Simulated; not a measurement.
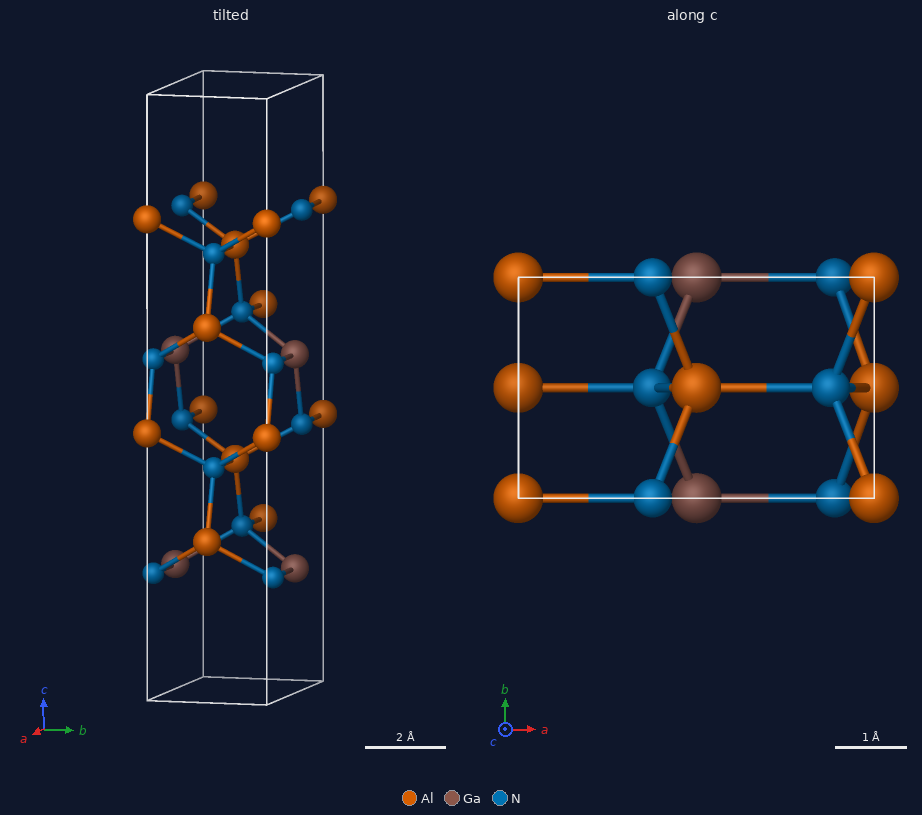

The image is a ball-and-stick drawing of a crystal, viewed slightly off an axis and along the c axis. The parallelepiped is the simulation cell. Cell: a = 5.043 Å, b = 3.130 Å, c = 15.336 Å, α = 90.00°, β = 89.98°, γ = 90.00°.

- The solid is Al3GaN4.
- With Z = 2, the cell contains 6 Al, 2 Ga, 8 N.
- Ga takes two kinds of site: one a cell with three N in a trigonal pyramidal arrangement at about 1.9 Å; one a cell with four N in a tetrahedral arrangement at about 1.9 Å.
- Counting contacts within bonding distance, the coordination numbers are Al 3 to 4 (mean 3.8) and N 3 to 4 (mean 3.8).
- The contacts within bonding distance build Al3GaN4 layers parallel to (001).

Its origin is a structure listed in the Materials Project. The crystal was then opened or pressed together across a cut. It went into a calculation with the program.

At this level of theory the run's own cell isn't at rest (forces up to 2.8 eV/Å), so its distances can differ from those at equilibrium, the more so the softer the solid.

Time and hardware: the PBEsol single point behind this (16 atoms in its input) took 8.2 s of wall time on 2 threads of Intel Xeon 6975P-C (Granite Rapids), with a peak memory of 0.64 GiB. The host was shared, and the program was a development build.
